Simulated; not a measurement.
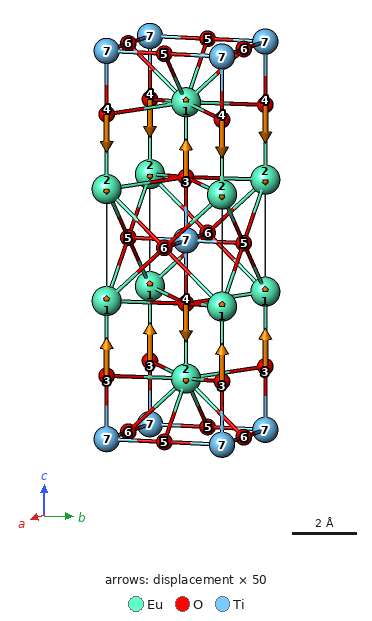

This is a relaxation of crystalline Eu₂TiO₄ (set up in I4/mmm). The starting structure is drawn; orange arrows show the displacements (the part carried along by the change of the cell is left out), magnified 50 times.

The picture is a ball-and-stick view of the conventional cell (2 times the calculation's cell), seen slightly off an axis. Lengths and directions refer to the drawn axes.

Level of theory: DFT PBEsol, scalar-relativistic, plane waves, PAW. Set-up: plane-wave cutoff 420 eV; k-point mesh 12 × 12 × 12; occupations gaussian; smearing width 0.05 eV; collinear spin; cell and atoms relaxed; force threshold 0.005 eV/Å; at most 80 steps.

Q: Which element moves most?

A: Oxygen: up to 0.025 Å, against 0.004 Å for europium.

Q: Describe the change and its energy.

A: After 5 accepted moves (7 points after the start) the energy has fallen by 10.5 meV per atom. The largest force component goes from 0.13 to 0.0011 eV/Å. Pressure: −5.63 GPa at the start and −0.02 GPa at the end. The SCF was repeated twice at an unchanged geometry on a basis and grid sized afresh for the cell, which shifted the energy by 1.6 meV per atom at most. The largest moves relative to the cell, 0.025 Å, are those of O3 and O4. O3 goes along +c. By element the largest moves are O 0.025 Å, Eu 0.004 Å. Ti stays in place. The drawn cell changes as follows: a = b 3.902 → 3.858 Å (−1.1 %), c 12.398 → 12.177 Å (−1.8 %); the volume changes by −4.0 %. Some distances before and after: Eu1–Eu2 3.575 → 3.504 Å, Eu1–O3 2.390 → 2.327 Å, Eu1–Ti7 3.288 → 3.242 Å, Eu1–O5 2.646 → 2.606 Å. The space group stays I4/mmm (No. 139). Cost: 2.7 min on 8 threads of Arm Neoverse V1 (shared host), peak memory 1.4 GiB.

Limits of the set-up: 4f states are treated without a Hubbard U.
